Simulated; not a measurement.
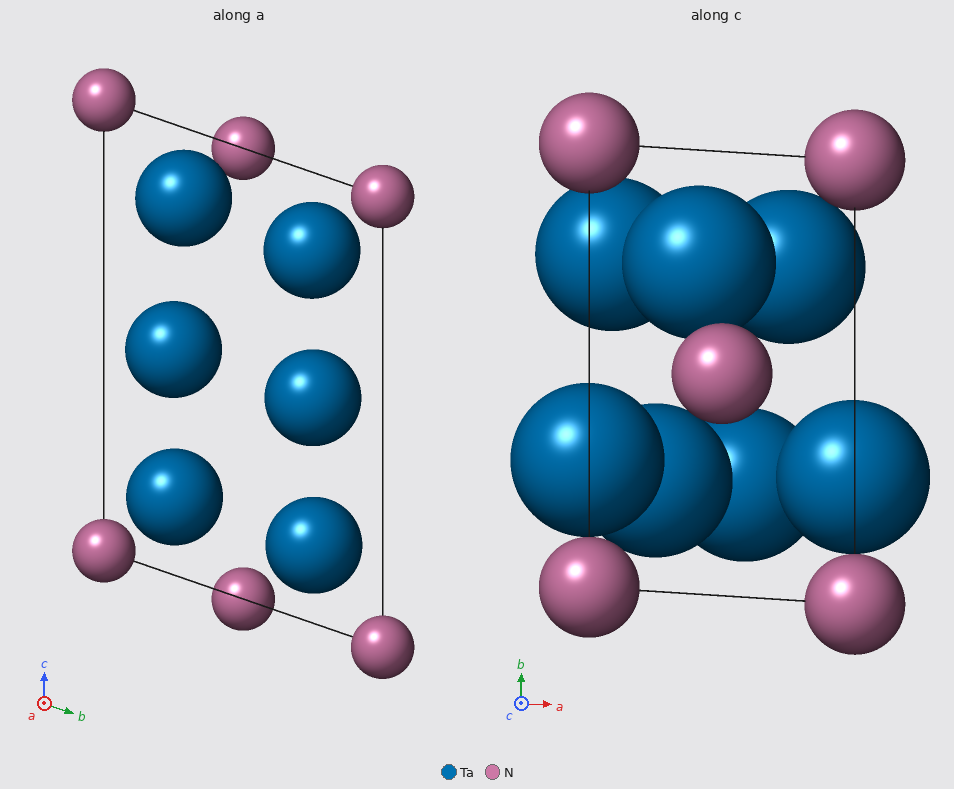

We look at a spheres-only model of the crystal along the a axis and along the c axis. The lines enclose the unit cell; boundary atoms appear with their images.

Ta$_{3}$N, a = 3.02 Å, b = 5.23 Å, c = 8.14 Å, α = 108.75°, β = 100.70°, γ = 90.00°.

Run with DFT PBE, scalar-relativistic, plane waves, PAW and these settings: plane-wave cutoff 420 eV, a 12×12×12 sampling of the Brillouin zone, Gaussian smearing of 0.15 eV, no spin polarisation.

**What does the calculation say: metal or gapped?**

No gap: in this calculation bands cross the Fermi level.

**How far is the cell from zero pressure?**

The computed pressure is 4.4 GPa (compressed: it would expand). The stress isn't hydrostatic: its largest component is 5.5 GPa in size.

The initial geometry was a structure listed in the Materials Project. The cell was then strained or its atoms displaced on purpose. It went into a calculation with the program.

At this level of theory the run's own cell isn't at rest (compressed, at 4 GPa and forces up to 5.8 eV/Å), so its distances can differ from those at equilibrium, the more so the softer the solid.

Run time: the PBE single point behind this (8 atoms in its input) took 83 s (wall time) on 2 threads of AMD EPYC 9R45 (Zen 5), with a peak memory of 3.3 GiB. Launch command: `dft run input.yaml --threads 2 --pin off --max-ram 5120MiB --backend cpu --events-out ev --progress --plain --runs-dir out`. The host was shared, so the time is rough. The program was a development build.
